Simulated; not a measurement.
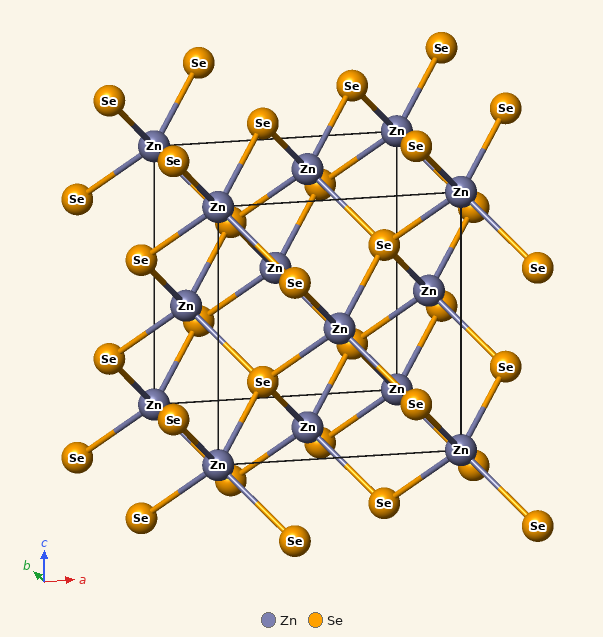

We look at a ball-and-stick model of the crystal slightly off an axis. The parallelepiped is the conventional unit cell. Atoms of adjacent cells appear where they bond to atoms in the box.

- Formula: ZnSe.
- It is face-centred orthorhombic, space group F222 (No. 22).
- The cell holds 8 atoms (4 Zn, 4 Se), Z = 4.
- Zn bonds to four Se in a tetrahedral arrangement. Each Se has four Zn in a tetrahedral arrangement.
- The bonds build a three-dimensional framework.

The model was built from a structure as deposited in the Crystallography Open Database. The cell was then strained or its atoms displaced on purpose. The program was used for an electronic-structure calculation on it.

Time and hardware: the PBE single point behind this (2 atoms in its input) took 2.1 s (wall time) on one thread of AMD EPYC 9R45 (Zen 5), with a peak memory of 0.46 GiB. The host was shared with other jobs. The program was a development build.
